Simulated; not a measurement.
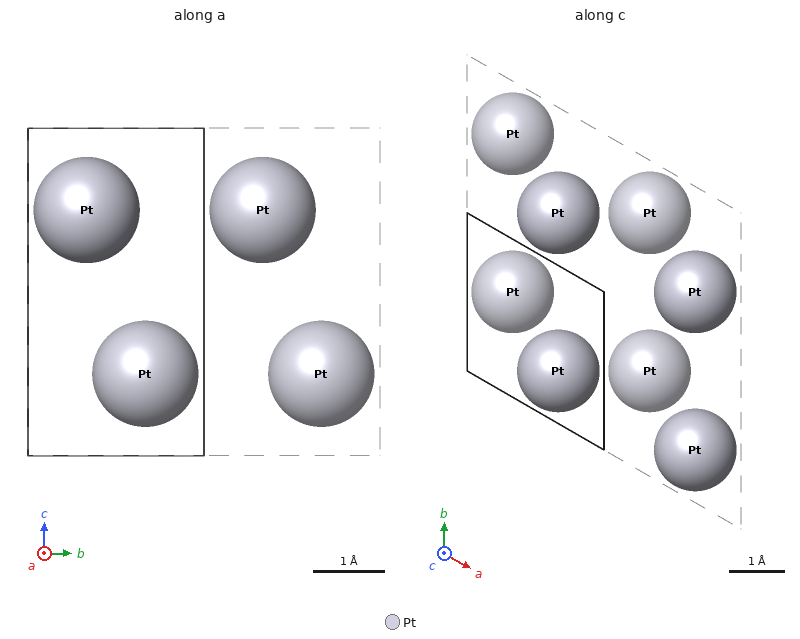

Crystal structure, spheres-only style, seen along the a axis and along the c axis. One simulation cell is drawn solid; the view covers 2×2×1 cells.

The calculation's input:
```yaml
crystal:
  lattice:
    - [2.8986988966, 0.0, 0.0]
    - [-1.4493494483, 2.5103468823, 0.0]
    - [0.0, 0.0, 4.67233065]
  atoms:
    - { symbol: Pt, position: [0.6666666667, 0.3333333333, 0.75] }
    - { symbol: Pt, position: [0.3333333333, 0.6666666667, 0.25] }
basis:
  ecutwfc: 500
kpoints:
  mp_grid: { grid: [18, 18, 10] }
hamiltonian:
  xc: r2scan
scf:
  occupations: { method: gaussian, width: 0.15 }
output:
  forces: true
  stress: true
  eigenvalues: true
```
Run as:
```sh
dft run input.yaml --threads 1 --pin off --max-ram 2560MiB --backend cpu --events-out ev --progress --plain --runs-dir out
```

Electronic-structure method: unnamed code, DFT r2SCAN, scalar-relativistic, plane waves, PAW. Parameters: cutoff 500 eV, an 18×18×10 sampling of the Brillouin zone, Gaussian smearing of 0.15 eV, no spin polarisation.

How large a gap does the method give, if there is one?

No gap: in this calculation bands cross the Fermi level.

Which way would the volume go on relaxing?

The computed pressure is -19.9 GPa (stretched: it would shrink). The stress isn't hydrostatic: its largest component is 22.3 GPa in size.

Its origin is a structure listed in the Materials Project. The cell was then strained or its atoms displaced on purpose. It went into a calculation with the program.

At this level of theory the run's own cell isn't at rest (stretched, at -20 GPa), so its distances can differ from those at equilibrium, the more so the softer the solid.

Run time: the r2SCAN single point behind this (2 atoms in its input) needed 36 s of wall time on one thread of Intel Xeon at 2.5 GHz (Skylake/Cascade Lake), with a peak memory of 0.53 GiB. The host was shared, so the time is rough. The program was a development build.
